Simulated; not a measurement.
System: CsH, space group Fm-3m (No. 225), 2 atoms in the cell, hydrostatic strain +2.6%.

```cif
data_structure
_symmetry_space_group_name_H-M 'Fm-3m'
_symmetry_Int_Tables_number 225
_cell_length_a 6.5417
_cell_length_b 6.5417
_cell_length_c 6.5417
_cell_angle_alpha 90.000
_cell_angle_beta 90.000
_cell_angle_gamma 90.000
_cell_volume 279.94
loop_
_atom_site_label
_atom_site_type_symbol
_atom_site_symmetry_multiplicity
_atom_site_Wyckoff_symbol
_atom_site_fract_x
_atom_site_fract_y
_atom_site_fract_z
_atom_site_occupancy
Cs1 Cs 4 a 0.00000 0.00000 0.00000 1
H1 H 4 b 0.50000 0.00000 0.00000 1
```

DFT, PBE, plane waves, PAW, no spin polarisation, 8×8×8 k mesh, 420 eV cutoff.

What does the calculation give for the electronic structure?

There is a gap; over the k points computed it is 2.40 eV (direct among those points). The upper group of valence states starts about 1.5 eV under the valence-band top, with a gap beneath it; it holds about 2 electrons a cell. Within the window shown, the tallest peak of the filled states lies 0.5 eV under the valence-band top, at about 3 states per eV and cell.

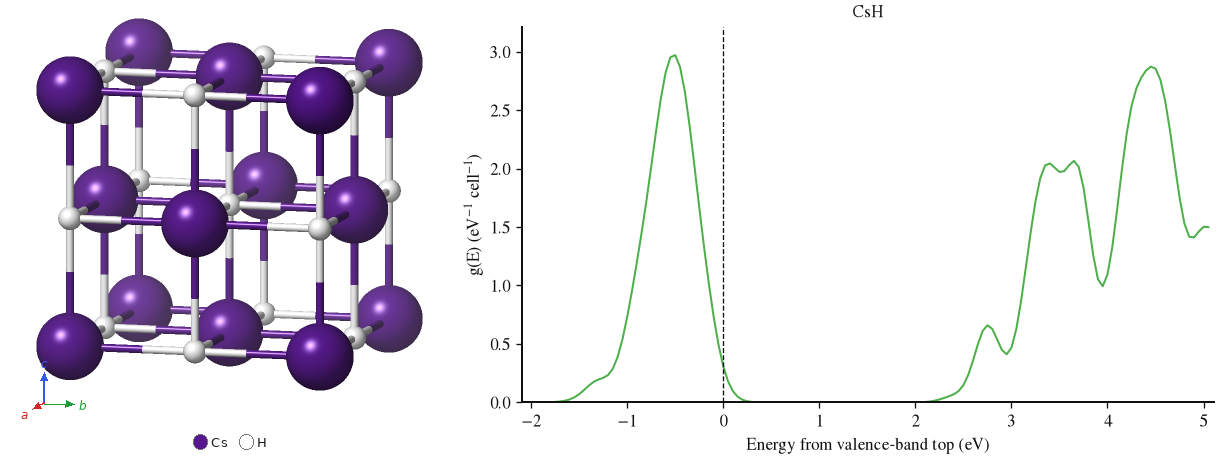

Density of states, beside the structure. Energies are counted from the top of the valence band. The curve is built from the levels of the k mesh with Gaussians 0.3 eV wide, which also blur the band edges.

Run time: the PBE single point behind this (2 atoms in its input) took 1 s (wall time) on 4 threads of Arm Neoverse N1. The command was `dft run input.yaml --threads 4 --pin off --max-ram 3686MiB --backend cpu --events-out ev --progress --plain --runs-dir out`. The host was shared with other jobs. The program was a development build.
